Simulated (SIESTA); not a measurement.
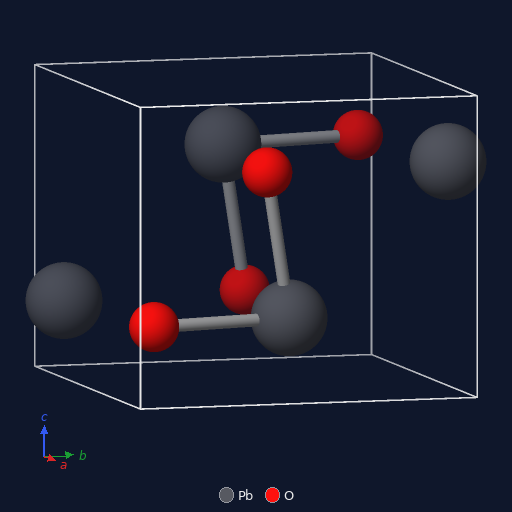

System: PbO, space group Pbcm (No. 57). The picture shows the conventional cell.

The given structure:
```xyz
8
Lattice="5.8760 0.0000 0.0000 0.0000 5.4760 0.0000 0.0000 0.0000 4.7430" Properties=species:S:1:pos:R:3 pbc="T T T"
Pb    4.5186    2.8147    1.1858
Pb    1.3574    2.6613    3.5573
Pb    4.5186    5.3993    3.5573
Pb    1.3574    0.0767    1.1858
O     0.7756    3.1870    1.1858
O     5.1004    2.2890    3.5573
O     0.7756    5.0270    3.5573
O     5.1004    0.4490    1.1858
```

How it was computed, with SIESTA 5.4.2: DFT in numerical atomic orbitals with pseudopotentials, no spin polarisation; energies at scaled volumes of the given cell, shape and fractions fixed, counted from the fit's minimum, third-order Birch-Murnaghan fit. Level: PBEsol.

```
         setting                                                                     value
          k mesh                                                                     4×4×4
     occupations                                                               Fermi–Dirac
  smearing width                                                                   0.05 eV
      potentials  PseudoDojo 0.4 standard, converted to PSML, two zetas on semicore shells
program settings                                             basis DZP, mesh cutoff 800 Ry
```

Predict the energy and pressure against volume. The volume takes the values 17.93, 18.31, 18.70, 19.08, 19.46, 19.84, 20.22 Å³/atom.

A third-order Birch–Murnaghan fit gives V0 = 19.23 Å³/atom, B0 = 89.9 GPa and B′ = 4.4. The energy is 28.01 meV/atom at volume 17.93 Å³/atom and 13.01 meV/atom at 20.22 Å³/atom; the lowest computed point is at volume 19.08 Å³/atom (0.35 meV/atom), and no other minimum shows. The pressure falls from 7.36 GPa at volume 17.93 Å³/atom to −3.99 GPa at 20.22 Å³/atom, and changes sign near 19.24 Å³/atom.

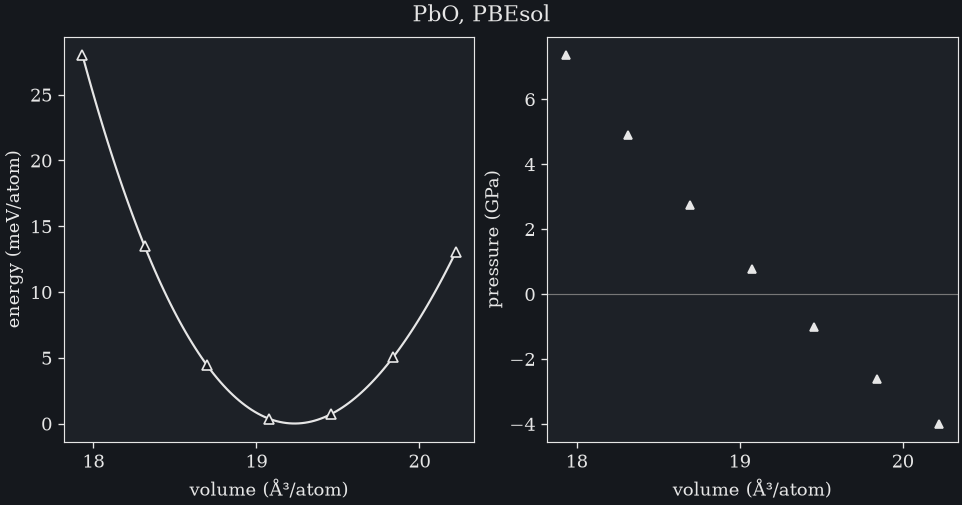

Caveats: mulliken charges mean little with such far-reaching orbitals; spin-orbit coupling left out, heavy elements; the atomic fractions, and in a volume scan the shape, are frozen while scaling, which makes layered, chain and framework solids too stiff.

The PBEsol equation of state behind this (8 atoms in its input) took 23 min of wall time on one thread of Intel Xeon Platinum 8488C (Sapphire Rapids). The host was shared, so the time is rough.
